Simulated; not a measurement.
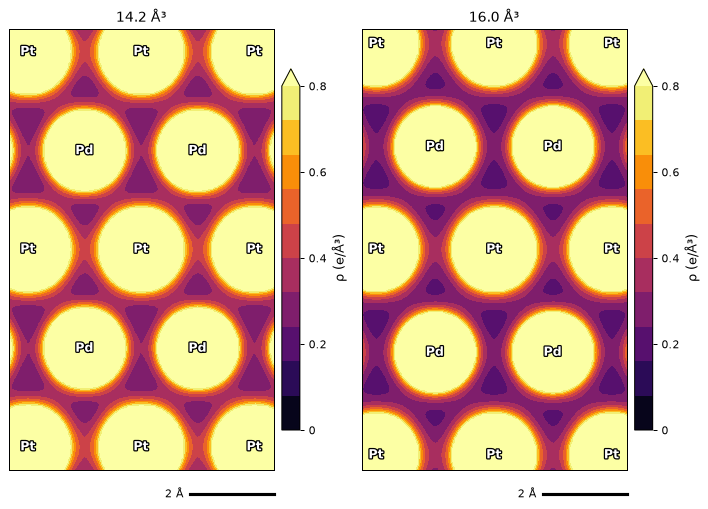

PdPt. The valence charge density (pseudo) of cells scaled evenly to different volumes (given per atom above each panel), on the (11̄0) plane of each (indices in the axes of the cell below), at one length scale and on one colour scale.

A structure from a database of computed crystals, not necessarily the ambient phase.

Method: Kohn-Sham DFT of a periodic cell, PBE, built-in PAW.

Core electrons are frozen (PAW), and the valence fields are smoothed inside the atomic spheres.

The largest cell:

```cif
data_structure
_symmetry_space_group_name_H-M 'P 1'
_symmetry_Int_Tables_number 1
_cell_length_a 2.8211
_cell_length_b 4.9268
_cell_length_c 2.8211
_cell_angle_alpha 106.636
_cell_angle_beta 60.000
_cell_angle_gamma 106.636
_cell_volume 32.05
loop_
_atom_site_label
_atom_site_type_symbol
_atom_site_fract_x
_atom_site_fract_y
_atom_site_fract_z
_atom_site_occupancy
Pt1 Pt 0.50000 0.50000 0.50000 1
Pd1 Pd 0.00000 0.00000 0.00000 1
```

| volume (Å³/atom) | Pd–Pd contact in the plane (Å) | ρ at its midpoint (e/Å³) | pressure (GPa) | 
| --- | --- | --- | --- |
| 14.21 | 2.710 | 0.322 | 21.3 | 
| 15.12 | 2.767 | ? | ? | 
| 16.02 | 2.821 | 0.258 | −7.2 | 

**What values belong in the row with question marks?**

Over the known rows ln ρ falls by 2.00 per Å of Pd–Pd distance (the line through the two), which gives 0.287 e/Å³ at 2.767 Å; the calculation gives 0.290 e/Å³. For the pressure, a straight line in volume between the neighbouring rows gives 7.0 GPa; the calculation gives 4.4, lower because pressure rises ever faster on compression.

Timing: 3 timed runs behind this (PBE single point; inputs of 2 atoms) needed 3.7 to 5.5 s of wall time each, on one thread of Intel Xeon at 2.3 GHz. Launch command: `dft run input.yaml --threads 1 --pin off --max-ram 3584MiB --backend cpu --events-out ev --progress --plain --runs-dir out`. The hosts were shared, and the program was a development build.
